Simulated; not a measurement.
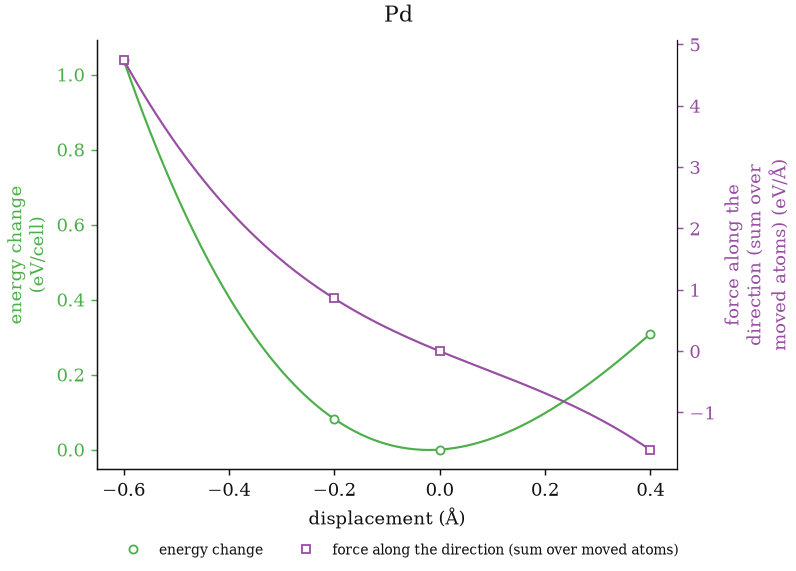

Plotted: energy change and force along the direction (sum over moved atoms) against displacement for Pd, space group P6_3/mmc (No. 194).

Starting cell:
```xyz
4
Lattice="2.7797 0.0000 0.0000 -1.3899 2.4073 0.0000 0.0000 0.0000 9.1787" Properties=species:S:1:pos:R:3 pbc="T T T"
Pd    0.0000    0.0000    0.0000
Pd    0.0000    1.6049    2.2947
Pd    0.0000    0.0000    4.5893
Pd    1.3899    0.8024    6.8840
```

How it was computed, with an electronic-structure code: one atom of a crystal moved along a line, all else fixed, by plane-wave density functional theory with PAW datasets, free energies less that of the undisturbed cell; scalar-relativistic. Level: PBE, no spin polarisation.

```csv
setting,value
wave cutoff,420 eV
k mesh,18×18×6
occupations,Gaussian
smearing width,0.15 eV
k shift,"(0, 0, 0) (mesh steps)"
start,relaxed
moved atom,2
direction,"(-0.7045, -0.4068, -0.5816) (Cartesian unit vector)"
```

> Is the given structure stable along this path?

Yes: the energy rises on both sides of the starting structure, which is therefore a minimum along this path.

> Read off the course of the force along the direction (sum over moved atoms).

It falls from 4.75 eV/Å at displacement −0.6 Å to −1.61 eV/Å at 0.4 Å, and changes sign near 0.0 Å.

Cost: 4 of the runs behind this (PBE single point; inputs of 4 atoms) took 14 to 99 s of wall time each, on one thread of Arm Neoverse V2. Launch command: `dft run input.yaml --threads 1 --pin off --max-ram 2560MiB --backend cpu --events-out ev --progress --plain --runs-dir out`. The hosts were shared, and the program was a development build.
